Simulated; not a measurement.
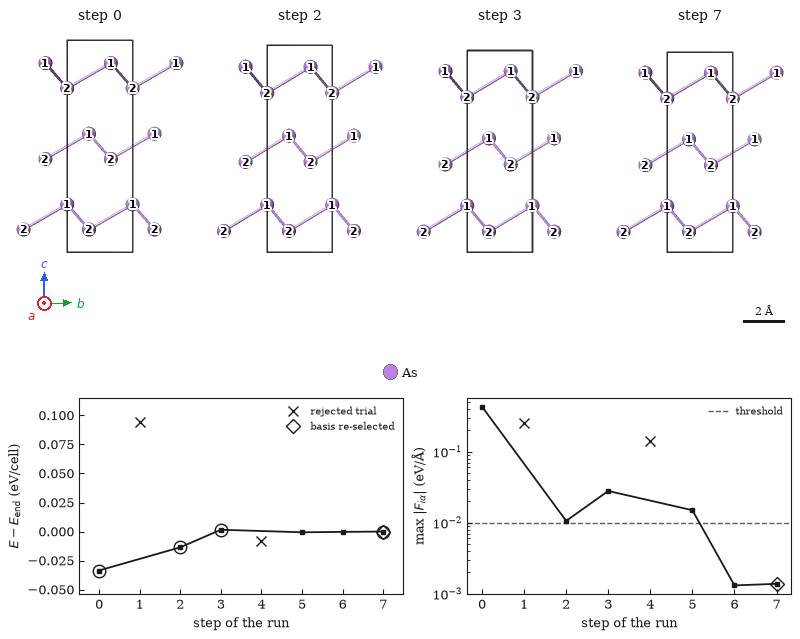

Frames of a relaxation of crystalline As (set up in R-3m), marked on the history of the run. Style: ball-and-stick. Shown: the conventional cell (3 times the calculation's cell), along the a axis. Lengths and directions refer to the drawn axes.

The run lets cell and atoms move.

All numbers below come from an electronic-structure code, Kohn-Sham DFT of a periodic cell, PBE, built-in PAW.

Input file:
```yaml
crystal:
  lattice:
    - [1.8807968987, 1.0858785957, 3.5140619945]
    - [-1.8807968987, 1.0858785957, 3.5140619945]
    - [0.0, -2.1717571915, 3.5140619945]
  atoms:
    - { symbol: As, position: [0.226, 0.226, 0.226] }
    - { symbol: As, position: [0.774, 0.774, 0.774] }
hamiltonian:
  xc: pbe
  pseudopotentials: { kind: paw }
kpoints:
  mp_grid: { grid: [9, 9, 9] }
scf:
  occupations: { method: fermi_dirac, width: 0.05 }
output:
  forces: true
  stress: true
  eigenvalues: true
relax:
  f_tol: 0.01
  max_steps: 40
  cell: { stress_tol: 0.05, p_target: 5.0 }
```

Run as
```bash
dft run input.yaml --threads 2 --pin off --max-ram 5632MiB --backend cpu --events-out ev --progress --plain --runs-dir out
```

Q: Describe the path.

A: After 4 accepted moves (7 points after the start) the energy has risen by 33.5 meV per cell of the calculation. With the target pressure of 5 GPa, the enthalpy E + pV changes by −38.3 meV per cell of the calculation. Largest force component: 0.43 eV/Å at the start, 0.0014 eV/Å at the end. Pressure: 3.71 GPa at the start and 5.00 GPa at the end. The line search rejected the trial steps at points 1, 4 of the run, counted from 0. The SCF was repeated once at an unchanged geometry on a basis and grid sized afresh for the cell, which shifted the energy by 0.3 meV per cell of the calculation at most. The largest moves relative to the cell, 0.052 Å, are those of As1 and As2. As1 goes along +c. The drawn cell changes as follows: a = b 3.762 → 3.767 Å (+0.2 %), c 10.542 → 9.948 Å (−5.6 %); the volume changes by −5.3 %. Among the contacts that change: As1–As2 2.506 → 2.527 Å. The space group stays R-3m (No. 166). The run took 20 s on 2 threads of Arm Neoverse V1 (shared host), peak memory 0.36 GiB. Energy changes below include the shifts from bases selected anew. From step 0 to 2: As atoms move most (0.04 Å), volume −3.7 %, energy +20.0 meV per cell of the calculation. From step 2 to 3: volume −1.8 %, energy +15.1 meV per cell of the calculation. From step 3 to 7: energy −1.6 meV per cell of the calculation.

```tsv
step	E − E(0), meV/atom	largest force component, eV/Å	pressure, GPa	volume, Å³/atom	note
0	0.00	0.4286	3.71	21.530	
1	64.09	0.2559	8.05	19.476	rejected
2	9.98	0.0106	4.62	20.737	
3	17.54	0.0279	5.24	20.369	
4	12.83	0.1430	3.84	20.544	rejected
5	16.45	0.0150	5.03	20.387	
6	16.62	0.0013	5.01	20.379	
7	16.76	0.0014	5.00	20.379	same geometry, new basis
```
